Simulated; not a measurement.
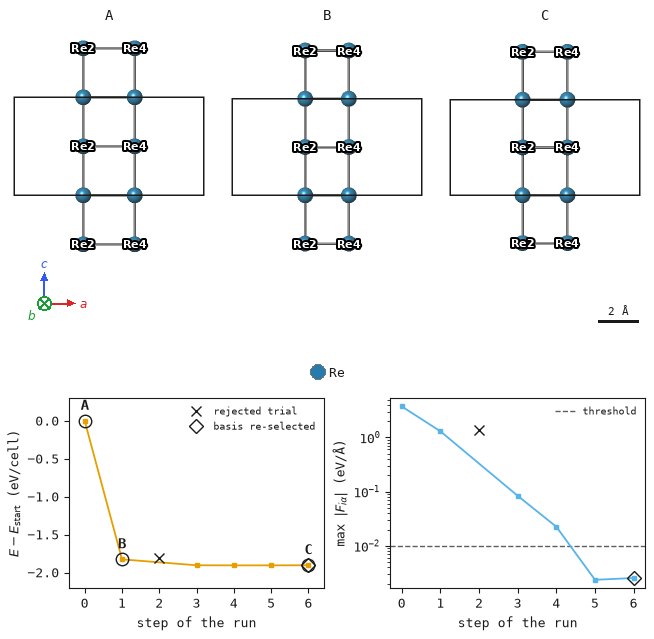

Frames of a relaxation of a wire of composition Re, marked on the history of the run. Style: ball-and-stick. Shown: the cell of the calculation, with the vacuum cut short, along the b axis.

Case: ladder chain of atoms.

Theory: DFT PBE, scalar-relativistic, plane waves, PAW. (plane-wave cutoff 420 eV; k-point mesh 1 × 1 × 13; occupations gaussian; smearing width 0.05 eV; collinear spin; cell relaxed at fixed a, b, alpha, beta, gamma; force threshold 0.01 eV/Å; at most 45 steps)

What happens along the run?

Answer. The largest moves relative to the layer's centre, 0.17 Å, are those of Re atoms. Along the periodic axis the drawn cell goes c 4.960 → 4.839 Å (−2.4 %). Among the contacts that change: Re–Re 2.604 → 2.270 Å, Re–Re 2.480 → 2.420 Å. After 4 accepted moves (6 points after the start) the energy has fallen by 1.904 eV per cell of the calculation. The largest force component goes from 3.7 to 0.0026 eV/Å. The line search rejected the trial step at point 2 of the run, counted from 0. The SCF was repeated once at an unchanged geometry on a basis and grid sized afresh for the cell, which shifted the energy by 1.3 meV per cell of the calculation at most. The program noted that the starting moments weren't kept. Cost: 96 s on 2 threads of Arm Neoverse V1, with other jobs on the host, peak memory 0.84 GiB. Energy changes below include the shifts from bases selected anew. From step 0 to 1: Re atoms move most (0.20 Å), energy −1.826 eV per cell of the calculation. From step 1 to 6: Re atoms move most (0.03 Å), energy −77.7 meV per cell of the calculation.

```
step  E − E(0), meV/atom  largest force component, eV/Å                      note
   0                0.00                         3.7381                          
   1             -456.60                         1.2999                          
   2             -453.41                         1.3478                  rejected
   3             -476.06                         0.0838                          
   4             -476.35                         0.0225                          
   5             -476.35                         0.0024                          
   6             -476.03                         0.0026  same geometry, new basis
```

Limits of the set-up: the k-point mesh may be coarse for a cell with partly filled bands.
